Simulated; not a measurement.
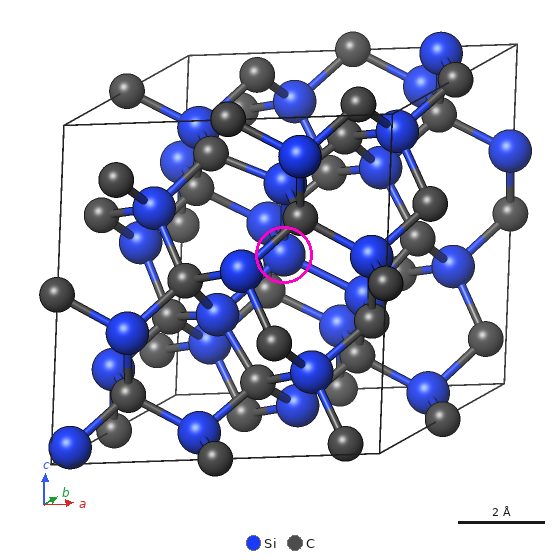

Structure drawing (ball-and-stick), viewed slightly off an axis. The lines enclose the supercell; boundary atoms appear with their images. The host is SiC, in a cell of 48 sites, and the cell is neutral. A ring marks the defect's site.

Where does the cell differ from the host, and how?

Silicon on a carbon site (an antisite). It is bonded to four Si in a tetrahedral arrangement at about 2.2 Å.

The atoms were relaxed in the host's cell with DFT PBE, scalar-relativistic, plane waves, PAW.

Cost: a run of the PBE relaxation behind this (48 atoms in its input) took 43 s of wall time on 4 threads of Arm Neoverse V1, with a peak memory of 0.98 GiB. The machine was shared, so the time is rough. The program was a development build.
